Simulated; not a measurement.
# Run report: Sn8CO16 (charge +2), geometry relaxation (part 1 of 3)

System: Sn8CO16 (defect cell, 25 atoms in the cell, total charge +2).
Method: DFT PBE, scalar-relativistic, plane waves, PAW, no spin polarisation.

The structure derives from a Materials Project entry. It belongs to a series of runs on one base structure; here: C interstitial, charge +2, atoms relaxed at the host's cell. Figures and captions count atoms from 1; the log counts them from 0 in places.

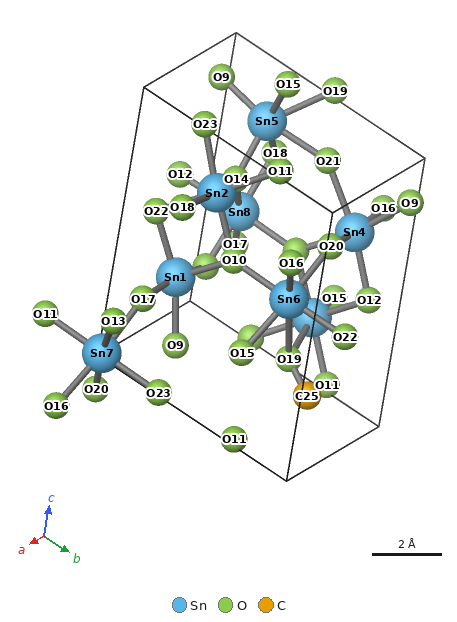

Figure 1. The structure as given in the input (ball-and-stick view of the cell of the calculation, seen slightly off an axis; bonded neighbours outside the cell are drawn too; atoms are numbered from 1 in the order of the input). An atom can appear more than once, as a periodic image.

**Input file**
```yaml
crystal:
  lattice:
    - [-4.8265176449, 4.828367602, 0.0]
    - [-4.8265176449, -4.828367602, 0.0]
    - [4.8265176449, 0.0, 6.4763333165]
  atoms:
    - { symbol: Sn, position: [0.6242313804, 0.1585404187, 0.2902796244] }
    - { symbol: Sn, position: [0.8892050482, 0.3892706406, 0.7667171127] }
    - { symbol: Sn, position: [0.095696302, 0.6313373666, 0.2531165536] }
    - { symbol: Sn, position: [0.36644051, 0.8708661997, 0.7380078059] }
    - { symbol: Sn, position: [0.5163207609, 0.423323874, -0.0269049172] }
    - { symbol: Sn, position: [0.7723353495, 0.7734054274, 0.5259160965] }
    - { symbol: Sn, position: [-0.0086246708, 1.0143132222, 0.0135016447] }
    - { symbol: Sn, position: [0.2304026537, 0.2538568539, 0.4991126216] }
    - { symbol: O, position: [0.4902229926, 0.1605245782, 0.0095597777] }
    - { symbol: O, position: [0.7486933108, 0.4691502585, 0.5231527786] }
    - { symbol: O, position: [-0.0172358342, 0.7101705571, 0.0168483219] }
    - { symbol: O, position: [0.2387416335, 0.9425678875, 0.4933456853] }
    - { symbol: O, position: [0.3072216769, 0.1679128983, 0.2698683819] }
    - { symbol: O, position: [0.5665514166, 0.3409130403, 0.7297572896] }
    - { symbol: O, position: [0.798667238, 0.6026244141, 0.252179851] }
    - { symbol: O, position: [0.0808337436, 0.8752291029, 0.7716796762] }
    - { symbol: O, position: [0.9120060381, 0.1330269038, 0.2563872917] }
    - { symbol: O, position: [0.1861164641, 0.355179833, 0.756094864] }
    - { symbol: O, position: [0.4241323938, 0.6837941712, 0.1908627757] }
    - { symbol: O, position: [0.6771440691, 0.8900269449, 0.7582815648] }
    - { symbol: O, position: [0.4792022363, 0.7279465967, -0.0382327654] }
    - { symbol: O, position: [0.7785266542, 0.0723101927, 0.5272729773] }
    - { symbol: O, position: [1.0013874303, 0.3197016257, 0.0123595893] }
    - { symbol: O, position: [0.2469725274, 0.5599378737, 0.498934291] }
    - { symbol: C, position: [0.4705007646, 0.8193055487, 0.1271269244] }
  host:
    lattice:
      - [4.8265176449, 0.0, 0.0]
      - [0.0, 4.828367602, 0.0]
      - [0.0, 0.0, 3.2381666583]
    atoms:
      - { symbol: Sn, position: [0.5, 0.5, 0.5] }
      - { symbol: Sn, position: [0.0, 0.0, 0.0] }
      - { symbol: O, position: [0.3064962478, 0.3066616295, 0.0] }
      - { symbol: O, position: [0.8064962478, 0.1933383705, 0.5] }
      - { symbol: O, position: [0.1935037522, 0.8066616295, 0.5] }
      - { symbol: O, position: [0.6935037522, 0.6933383705, 0.0] }
total_charge: 2
basis:
  ecutwfc: 420
  xc_grid: 2
kpoints:
  mp_grid: { grid: [3, 3, 3], shift: [0.0, 0.0, 0.0] }
hamiltonian:
  xc: pbe
scf:
  occupations: { method: gaussian, width: 0.01 }
output:
  forces: true
  stress: false
  eigenvalues: true
  charged_corrections:
    defect_position: [0.3125, 0.8125, 0.125]
    epsilon: [[14.0283, 0.0, 0.0], [0.0, 14.0284, 0.0], [0.0, 0.0, 10.8953]]
  write_density: true
  write_potential: true
  elf: true
  volumetric_format: npy
relax:
  adjacent_minimum: "off"
  f_tol: 0.025
  max_steps: 45
```

Machine: 4 threads of Arm Neoverse V1, 24 GiB of memory available, shared host.

Command:
```bash
dft run input.yaml --threads 4 --pin off --max-ram 10240MiB --backend cpu --events-out ev --progress --plain --runs-dir out
```

**Log**
```
Engine: dft, aarch64-unknown-linux-gnu
Pseudopotentials: kind: paw
Pseudopotential: Sn, paw, valence charge 14, recommended cutoff 420 eV (normal), Sn.paw
Pseudopotential: O, paw, valence charge 6, recommended cutoff 420 eV (normal), O.paw
Pseudopotential: C, paw, valence charge 4, recommended cutoff 420 eV (normal), C.paw
Functional definition: PBE
  parameter kappa = 0.804
  parameter beta = 0.06672455060314922
  exchange = pbe_x(kappa = kappa, mu = beta*pi^2/3)
  correlation = pbe_c(beta = beta)
Crystal: 25 atoms, lattice volume = 301.852 Å³
Basis set: ecut = 420 eV, 5921 PW (Γ), exchange–correlation on 96×96×108 points (8 copies of the dense FFT grid, shifted against one another)
Bands: 130, of which v1, the nominal top of the filled ones, is band 105 counted from 1 (104 counted from 0)
Symmetry: 1 space group operations
Space group: P1 (ITA 1), of the structure as read, at distance tolerance 6.7e-5 Å
k-points: 14 of 27 (time reversal used)
Non-local potential: Sn, projectors of the file, l = 0: 2, l = 1: 2, l = 2: 2, l = 3: 2
Non-local potential: O, projectors of the file, l = 0: 2, l = 1: 2, l = 2: 1
Non-local potential: C, projectors of the file, l = 0: 2, l = 1: 2, l = 2: 1
PAW form: soft (Blöchl's): semilocal exchange-correlation on the pseudo side does not see the compensation charge
PAW one-centre angular grid: Sn, 590 points (default); XC on 64 Gauss nodes
PAW one-centre angular grid: O, 110 points (default); XC on 64 Gauss nodes
PAW one-centre angular grid: C, 110 points (default); XC on 64 Gauss nodes
Initial density: superposition of atomic densities (neutral atoms scaled as one to the charged cell's electrons: chi_scale 0, normalization atom), corrected by the library's trained network
Initial wavefunctions: pseudopotential atomic-orbital guess
Functional: x = pbe(κ = 0.804, μ = 0.2195149727645171), c = pbe(β = 0.06672455060314922)
SCF iter   1: F=—  HF=-57540.228656 eV  |F-HF|=—  |Δ(HF+E_count)|=         —  Δρ=2.30e-2  dr2=1.39e0  ethr=1.77e-3  ⟨swp⟩=6.0  Hψ=7483  notcnv=0  defer=60
preconditioner: auto → Resta (q_TF=auto, 2.568 Å⁻¹)  ε∞=3.5  [insulator: Δε(μ)=1.020 eV  Ē_g=19.415 eV  σ=0.010 eV  W_gap=1.00  n_scr=84 (ndim 8)  ℏωp=31.0 eV  f_vac=0.033  D(μ)=0.00/eV (n_scr^D=0)  ε∞_Penn≈3.5]
SCF iter   2: F=—  HF=-57539.724725 eV  |F-HF|=—  |Δ(HF+E_count)|=   5.04e-1  Δρ=8.69e-3  dr2=2.37e-1  ethr=6.60e-4  ⟨swp⟩=3.0  Hψ=3670  notcnv=0  defer=236
SCF iter   3: F=—  HF=-57539.615890 eV  |F-HF|=—  |Δ(HF+E_count)|=   1.09e-1  Δρ=3.18e-3  dr2=3.97e-2  ethr=1.13e-4  ⟨swp⟩=2.3  Hψ=3116  notcnv=0  defer=236
SCF iter   4: F=—  HF=-57539.601577 eV  |F-HF|=—  |Δ(HF+E_count)|=   1.43e-2  Δρ=1.42e-3  dr2=6.14e-3  ethr=1.89e-5  ⟨swp⟩=2.0  Hψ=2410  notcnv=0  defer=236
SCF iter   5: F=—  HF=-57539.600737 eV  |F-HF|=—  |Δ(HF+E_count)|=   8.40e-4  Δρ=6.18e-4  dr2=1.05e-3  ethr=2.93e-6  ⟨swp⟩=2.0  Hψ=2980  notcnv=0  defer=236
SCF iter   6: F=—  HF=-57539.600808 eV  |F-HF|=—  |Δ(HF+E_count)|=   7.10e-5  Δρ=2.31e-4  dr2=1.70e-4  ethr=5.01e-7  ⟨swp⟩=2.0  Hψ=2591  notcnv=0  defer=236
SCF iter   7: F=—  HF=-57539.600892 eV  |F-HF|=—  |Δ(HF+E_count)|=   8.40e-5  Δρ=8.40e-5  dr2=2.06e-5  ethr=8.09e-8  ⟨swp⟩=2.0  Hψ=2475  notcnv=0  defer=236
SCF iter   8: F=-57539.600903 eV  HF=-57539.600903 eV  |F-HF|=2.14e-7  |Δ(HF+E_count)|=   1.14e-5  Δρ=4.66e-5  dr2=5.59e-6  ethr=7.44e-9  ⟨swp⟩=20.6  Hψ=20177  notcnv=0
SCF 1 converged in 8 iterations: F = -57539.600903 eV  dr2 = 5.59e-6
  greatest PAW one-centre occupation: 0.996 electrons in one spin orbital (limit 2), on the Sn atom at site 2 (counted from 0), in its partial waves of l = 2
relax step   1: F+E_penalty+E_count = -57539.60090299 eV  Δ(F+E_penalty+E_count) = +0.000e0 eV  max|allowed force component| = 1.786e0 eV/Å  Δτ_max = 0.0000 Å  (8 SCF iters, dr2 threshold 1.56e-5 eV, accepted)
Initial density: handed on by an earlier stage of this run
Initial wavefunctions: those handed on with the density
iter 1 solved again at ethr=2.51e-5 eV; its pass at ethr=3.10e-3 eV (dr2=5.28e-2 eV) is discarded
SCF iter   1: F=—  HF=-57539.706703 eV  |F-HF|=—  |Δ(HF+E_count)|=         —  Δρ=6.31e-3  dr2=5.27e-2  ethr=2.51e-5  ⟨swp⟩=2.0  Hψ=6094  notcnv=0  defer=237
preconditioner: auto → Resta (q_TF=auto, 2.568 Å⁻¹)  ε∞=3.6  [insulator: Δε(μ)=0.976 eV  Ē_g=19.122 eV  σ=0.010 eV  W_gap=1.00  n_scr=84 (ndim 8)  ℏωp=31.0 eV  f_vac=0.043  D(μ)=0.00/eV (n_scr^D=0)  ε∞_Penn≈3.6]
SCF iter   2: F=—  HF=-57539.694516 eV  |F-HF|=—  |Δ(HF+E_count)|=   1.22e-2  Δρ=3.02e-3  dr2=1.08e-2  ethr=2.51e-5  ⟨swp⟩=2.0  Hψ=3044  notcnv=0  defer=237
SCF iter   3: F=—  HF=-57539.692756 eV  |F-HF|=—  |Δ(HF+E_count)|=   1.76e-3  Δρ=9.54e-4  dr2=1.96e-3  ethr=5.16e-6  ⟨swp⟩=2.0  Hψ=3166  notcnv=0  defer=237
SCF iter   4: F=—  HF=-57539.692431 eV  |F-HF|=—  |Δ(HF+E_count)|=   3.25e-4  Δρ=2.56e-4  dr2=1.72e-4  ethr=9.33e-7  ⟨swp⟩=2.0  Hψ=3166  notcnv=0  defer=237
SCF iter   5: F=-57539.692423 eV  HF=-57539.692433 eV  |F-HF|=1.03e-5  |Δ(HF+E_count)|=   2.26e-6  Δρ=9.45e-5  dr2=2.54e-5  ethr=4.76e-8  ⟨swp⟩=20.1  Hψ=17818  notcnv=0
SCF 2 converged in 5 iterations: F = -57539.692423 eV  dr2 = 2.54e-5
relax step   2: F+E_penalty+E_count = -57539.69242285 eV  Δ(F+E_penalty+E_count) = -9.152e-2 eV  max|allowed force component| = 8.789e-1 eV/Å  Δτ_max = 0.0635 Å  (5 SCF iters, dr2 threshold 1.00e-4 eV, accepted)
SCF iter   1: F=—  HF=-57539.717025 eV  |F-HF|=—  |Δ(HF+E_count)|=         —  Δρ=3.61e-3  dr2=2.01e-2  ethr=4.45e-5  ⟨swp⟩=3.8  Hψ=4517  notcnv=0  defer=241
preconditioner: auto → Resta (q_TF=auto, 2.568 Å⁻¹)  ε∞=3.6  [insulator: Δε(μ)=0.988 eV  Ē_g=19.117 eV  σ=0.010 eV  W_gap=1.00  n_scr=84 (ndim 8)  ℏωp=31.0 eV  f_vac=0.044  D(μ)=0.00/eV (n_scr^D=0)  ε∞_Penn≈3.6]
SCF iter   2: F=—  HF=-57539.712388 eV  |F-HF|=—  |Δ(HF+E_count)|=   4.64e-3  Δρ=1.63e-3  dr2=3.54e-3  ethr=9.57e-6  ⟨swp⟩=2.0  Hψ=2895  notcnv=0  defer=241
SCF iter   3: F=—  HF=-57539.711856 eV  |F-HF|=—  |Δ(HF+E_count)|=   5.32e-4  Δρ=6.16e-4  dr2=9.34e-4  ethr=1.69e-6  ⟨swp⟩=2.0  Hψ=3158  notcnv=0  defer=241
SCF iter   4: F=—  HF=-57539.711693 eV  |F-HF|=—  |Δ(HF+E_count)|=   1.63e-4  Δρ=1.62e-4  dr2=6.51e-5  ethr=4.45e-7  ⟨swp⟩=2.0  Hψ=3065  notcnv=0  defer=241
SCF iter   5: F=-57539.711690 eV  HF=-57539.711696 eV  |F-HF|=5.34e-6  |Δ(HF+E_count)|=   2.78e-6  Δρ=6.07e-5  dr2=1.05e-5  ethr=2.30e-8  ⟨swp⟩=20.1  Hψ=18951  notcnv=0
SCF 3 converged in 5 iterations: F = -57539.711690 eV  dr2 = 1.05e-5
relax step   3: F+E_penalty+E_count = -57539.71169038 eV  Δ(F+E_penalty+E_count) = -1.927e-2 eV  max|allowed force component| = 3.438e-1 eV/Å  Δτ_max = 0.0328 Å  (5 SCF iters, dr2 threshold 4.83e-5 eV, accepted)
SCF iter   1: F=—  HF=-57539.716689 eV  |F-HF|=—  |Δ(HF+E_count)|=         —  Δρ=8.69e-3  dr2=9.00e-2  ethr=9.43e-4  ⟨swp⟩=4.0  Hψ=4204  notcnv=0  defer=241
preconditioner: auto → Resta (q_TF=auto, 2.568 Å⁻¹)  ε∞=3.6  [insulator: Δε(μ)=0.976 eV  Ē_g=19.144 eV  σ=0.010 eV  W_gap=1.00  n_scr=84 (ndim 8)  ℏωp=31.0 eV  f_vac=0.044  D(μ)=0.00/eV (n_scr^D=0)  ε∞_Penn≈3.6]
SCF iter   2: F=—  HF=-57539.691142 eV  |F-HF|=—  |Δ(HF+E_count)|=   2.55e-2  Δρ=4.06e-3  dr2=1.81e-2  ethr=4.29e-5  ⟨swp⟩=2.1  Hψ=3666  notcnv=0  defer=241
SCF iter   3: F=—  HF=-57539.688166 eV  |F-HF|=—  |Δ(HF+E_count)|=   2.98e-3  Δρ=1.26e-3  dr2=3.31e-3  ethr=8.63e-6  ⟨swp⟩=2.0  Hψ=3158  notcnv=0  defer=241
SCF iter   4: F=—  HF=-57539.687728 eV  |F-HF|=—  |Δ(HF+E_count)|=   4.38e-4  Δρ=4.59e-4  dr2=6.08e-4  ethr=1.58e-6  ⟨swp⟩=2.0  Hψ=3158  notcnv=0  defer=241
SCF iter   5: F=—  HF=-57539.687702 eV  |F-HF|=—  |Δ(HF+E_count)|=   2.61e-5  Δρ=1.36e-4  dr2=6.63e-5  ethr=2.89e-7  ⟨swp⟩=2.0  Hψ=2265  notcnv=0  defer=241
SCF iter   6: F=—  HF=-57539.687714 eV  |F-HF|=—  |Δ(HF+E_count)|=   1.23e-5  Δρ=9.02e-5  dr2=2.08e-5  ethr=8.61e-9  ⟨swp⟩=21.1  Hψ=19882  notcnv=0
SCF iter   7: F=-57539.687714 eV  HF=-57539.687713 eV  |F-HF|=1.15e-6  |Δ(HF+E_count)|=   1.22e-6  Δρ=2.08e-5  dr2=9.94e-7  ethr=8.61e-9  ⟨swp⟩=12.9  Hψ=16873  notcnv=0
SCF 4 converged in 7 iterations: F = -57539.687714 eV  dr2 = 9.94e-7
relax step   4: F+E_penalty+E_count = -57539.68771437 eV  Δ(F+E_penalty+E_count) = +2.398e-2 eV  max|allowed force component| = 6.084e-1 eV/Å  Δτ_max = 0.0663 Å  (7 SCF iters, dr2 threshold 1.81e-5 eV, rejected (line search))
SCF iter   1: F=—  HF=-57539.734647 eV  |F-HF|=—  |Δ(HF+E_count)|=         —  Δρ=6.06e-3  dr2=4.41e-2  ethr=2.00e-4  ⟨swp⟩=4.0  Hψ=4141  notcnv=0  defer=241
preconditioner: auto → Resta (q_TF=auto, 2.568 Å⁻¹)  ε∞=3.6  [insulator: Δε(μ)=0.977 eV  Ē_g=19.125 eV  σ=0.010 eV  W_gap=1.00  n_scr=84 (ndim 8)  ℏωp=31.0 eV  f_vac=0.044  D(μ)=0.00/eV (n_scr^D=0)  ε∞_Penn≈3.6]
SCF iter   2: F=—  HF=-57539.721563 eV  |F-HF|=—  |Δ(HF+E_count)|=   1.31e-2  Δρ=2.81e-3  dr2=8.87e-3  ethr=2.10e-5  ⟨swp⟩=2.1  Hψ=3666  notcnv=0  defer=241
SCF iter   3: F=—  HF=-57539.719985 eV  |F-HF|=—  |Δ(HF+E_count)|=   1.58e-3  Δρ=9.13e-4  dr2=1.75e-3  ethr=4.22e-6  ⟨swp⟩=2.0  Hψ=3158  notcnv=0  defer=241
SCF iter   4: F=—  HF=-57539.719784 eV  |F-HF|=—  |Δ(HF+E_count)|=   2.00e-4  Δρ=3.22e-4  dr2=3.05e-4  ethr=8.34e-7  ⟨swp⟩=2.0  Hψ=3158  notcnv=0  defer=241
SCF iter   5: F=—  HF=-57539.719770 eV  |F-HF|=—  |Δ(HF+E_count)|=   1.43e-5  Δρ=9.07e-5  dr2=3.22e-5  ethr=1.45e-7  ⟨swp⟩=2.0  Hψ=2265  notcnv=0  defer=241
SCF iter   6: F=—  HF=-57539.719672 eV  |F-HF|=—  |Δ(HF+E_count)|=   9.81e-5  Δρ=6.41e-5  dr2=1.06e-5  ethr=1.53e-8  ⟨swp⟩=2.0  Hψ=3049  notcnv=0  defer=241
SCF iter   7: F=—  HF=-57539.719671 eV  |F-HF|=—  |Δ(HF+E_count)|=   1.01e-6  Δρ=1.46e-5  dr2=4.94e-7  ethr=5.04e-9  ⟨swp⟩=2.0  Hψ=3049  notcnv=0  defer=241
SCF iter   8: F=—  HF=-57539.719671 eV  |F-HF|=—  |Δ(HF+E_count)|=   6.56e-7  Δρ=7.90e-6  dr2=1.54e-7  ethr=4.76e-11  ⟨swp⟩=19.6  Hψ=14565  notcnv=0
SCF iter   9: F=-57539.719671 eV  HF=-57539.719671 eV  |F-HF|=2.26e-10  |Δ(HF+E_count)|=   1.03e-8  Δρ=2.32e-6  dr2=1.46e-8  ethr=4.76e-11  ⟨swp⟩=10.0  Hψ=12091  notcnv=0
SCF 5 converged in 9 iterations: F = -57539.719671 eV  dr2 = 1.46e-8
relax step   5: F+E_penalty+E_count = -57539.71967145 eV  Δ(F+E_penalty+E_count) = -7.981e-3 eV  max|allowed force component| = 1.429e-1 eV/Å  Δτ_max = 0.0256 Å  (9 SCF iters, accepted)
SCF iter   1: F=—  HF=-57539.725285 eV  |F-HF|=—  |Δ(HF+E_count)|=         —  Δρ=3.82e-3  dr2=1.70e-2  ethr=8.38e-5  ⟨swp⟩=3.0  Hψ=3900  notcnv=0  defer=241
preconditioner: auto → Resta (q_TF=auto, 2.568 Å⁻¹)  ε∞=3.6  [insulator: Δε(μ)=1.004 eV  Ē_g=19.130 eV  σ=0.010 eV  W_gap=1.00  n_scr=84 (ndim 8)  ℏωp=31.0 eV  f_vac=0.044  D(μ)=0.00/eV (n_scr^D=0)  ε∞_Penn≈3.6]
SCF iter   2: F=—  HF=-57539.720919 eV  |F-HF|=—  |Δ(HF+E_count)|=   4.37e-3  Δρ=1.83e-3  dr2=3.60e-3  ethr=8.12e-6  ⟨swp⟩=2.0  Hψ=3650  notcnv=0  defer=241
SCF iter   3: F=—  HF=-57539.720459 eV  |F-HF|=—  |Δ(HF+E_count)|=   4.60e-4  Δρ=5.35e-4  dr2=5.83e-4  ethr=1.72e-6  ⟨swp⟩=2.0  Hψ=3158  notcnv=0  defer=241
SCF iter   4: F=—  HF=-57539.720299 eV  |F-HF|=—  |Δ(HF+E_count)|=   1.59e-4  Δρ=1.82e-4  dr2=8.01e-5  ethr=2.77e-7  ⟨swp⟩=2.0  Hψ=3087  notcnv=0  defer=241
SCF iter   5: F=—  HF=-57539.720299 eV  |F-HF|=—  |Δ(HF+E_count)|=   2.99e-7  Δρ=5.69e-5  dr2=9.27e-6  ethr=3.81e-8  ⟨swp⟩=2.0  Hψ=2265  notcnv=0  defer=241
SCF iter   6: F=-57539.720300 eV  HF=-57539.720301 eV  |F-HF|=8.24e-7  |Δ(HF+E_count)|=   1.55e-6  Δρ=2.82e-5  dr2=2.11e-6  ethr=1.49e-9  ⟨swp⟩=19.3  Hψ=18386  notcnv=0
SCF 6 converged in 6 iterations: F = -57539.720300 eV  dr2 = 2.11e-6
  Residual-converged pass: ⟨swp⟩=1.0  Hψ=1876  notcnv=0  max |occ|·‖R‖ = 7.0e-9 eV (tolerance 1.0e-8 eV)  dr2=2.11e-6  dr2_onsite=1.31e-7  max |Δocc| = 0.0e0
relax step   6: F+E_penalty+E_count = -57539.72029973 eV  Δ(F+E_penalty+E_count) = -6.283e-4 eV  max|allowed force component| = 7.727e-2 eV/Å  Δτ_max = 0.0383 Å  (6 SCF iters, dr2 threshold 3.13e-6 eV, accepted)
```

Time and hardware: the PBE relaxation behind this (25 atoms in its input) needed 4.2 min of wall time on 4 threads of Arm Neoverse V1. The machine was shared, and the program was a development build.
